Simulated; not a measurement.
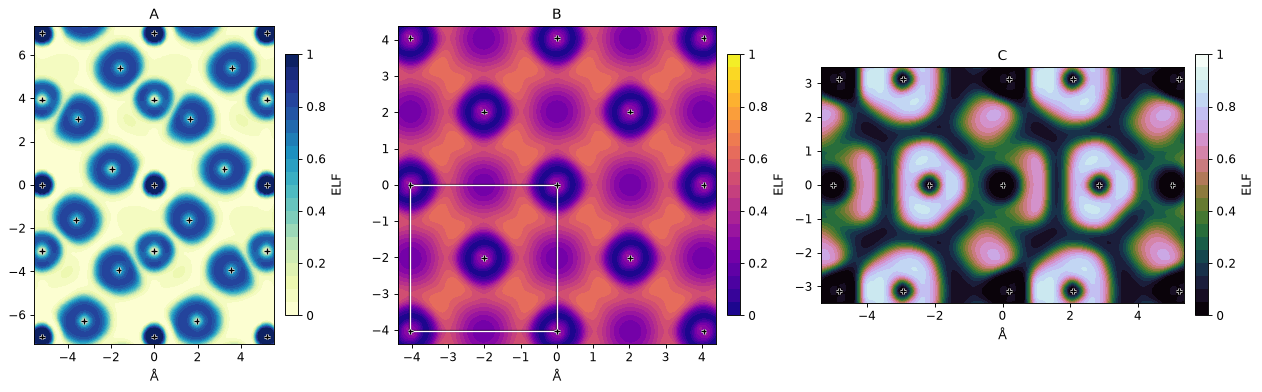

The electron localisation function of 3 systems, each on a plane through atoms (crosses mark nuclei in the plane).

The calculation used DFT PBE, scalar-relativistic, plane waves, PAW.

System 1: Al₇GeN₈ (cell charge −1, with a compensating background) (cell with a defect), the (010) plane of the calculation cell. 

```xyz
16
Lattice="0.0000 0.0000 5.0180 -3.1302 5.4217 0.0000 -3.1302 -5.4217 0.0000" Properties=species:S:1:pos:R:3 pbc="T T T"
Ge   -1.5824   -0.8948    4.8119
Al   -3.1385    1.8196    4.9947
Al   -3.1563   -3.6020    4.9947
Al   -4.7127   -0.9065    4.9956
Al   -3.1240    3.6076    2.5025
Al   -1.5823    0.9367    2.5002
Al   -4.7125    0.9104    2.4749
Al   -3.1708   -1.8140    2.5025
N    -1.5823   -0.8973    2.6515
N    -3.1638    1.8046    1.8642
N    -3.1310   -3.6171    1.8642
N    -4.7126   -0.8781    1.8651
N    -2.9798    3.5251    4.3546
N    -1.5823    1.1065    4.3517
N    -4.7125    0.9109    4.3835
N    -3.3154   -1.8966    4.3546
```

System 2: Al, the (010) plane of the conventional cell. Space group Fm-3m; computed without spin polarisation.

System 3: LiNbO₃, the (010) plane of the conventional cell. Space group R3c.

Question: Match each panel to its system.

Answer: Panel A is system 3, LiNbO₃: the plane holds Li, Nb and O. Nb–O (1.88 Å): the ELF peaks at about 0.80 in the valence shell of O, 0.5 Å from its nucleus, and drops to about 0.30 between the two atoms (no shared electron pair shows on this line). Panel B is system 2, Al: the plane holds Al. Al–Al (2.86 Å): the ELF peaks at about 0.65 between the atoms. Panel C is system 1, Al₇GeN₈: the plane holds Ge, Al and N. Al–N (1.89 Å): the ELF peaks at about 0.90 between the atoms, as expected for a shared but strongly polarised pair.

Wall time of the runs: PBE relaxation (16 atoms), 15 s on 2 threads of Intel Xeon 6975P-C (Granite Rapids); PBE cell relaxation (2 runs), 4.7 to 40 s each on 1 to 4 threads of Arm Neoverse V2. Launch command of the longest: `dft run input.yaml --threads 4 --pin off --max-ram 10240MiB --backend cpu --events-out ev --progress --plain --runs-dir out`. The times give a sense of scale, and aren't a controlled comparison. The hosts were shared, so the times are rough. The program was a development build.
